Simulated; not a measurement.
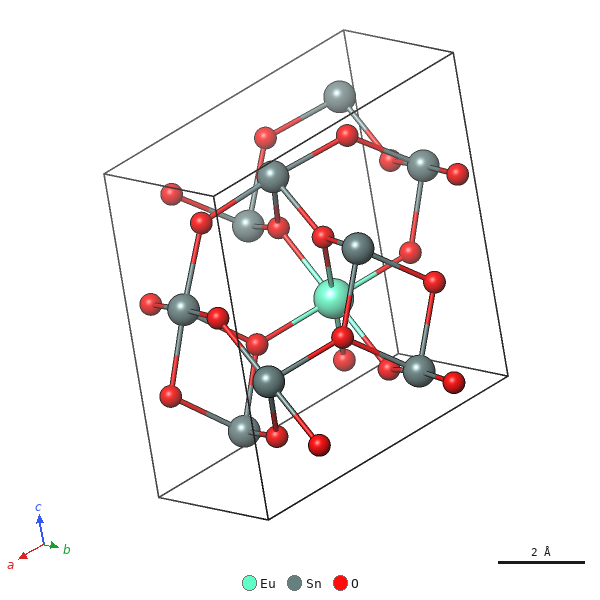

The crystal in a ball-and-stick representation, seen from a general direction. The supercell is drawn as a box. The host is SnO₂, in a cell of 24 sites, and the cell is neutral.

### How does this supercell depart from the perfect host?

Europium on a tin site (a substitutional impurity). It is bonded to six O in a distorted octahedral arrangement at about 2.2 to 2.3 Å.

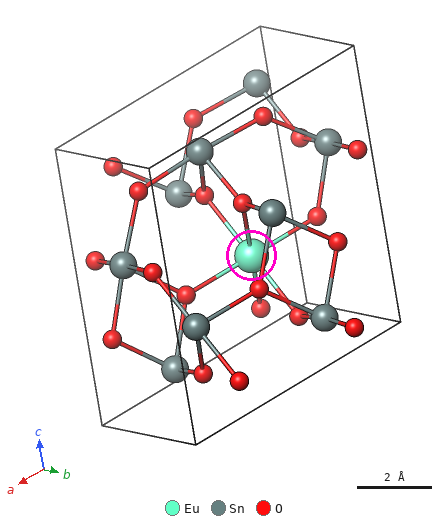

The same cell with a ring at the defect's site.

The atoms were relaxed in the host's cell with DFT PBE+U, scalar-relativistic, plane waves, PAW.

Time and hardware: a run of the PBE+U relaxation behind this (24 atoms in its input) took 45 s on 8 threads of Arm Neoverse V2, with a peak memory of 1.8 GiB. The machine was shared with other jobs. The program was a development build.
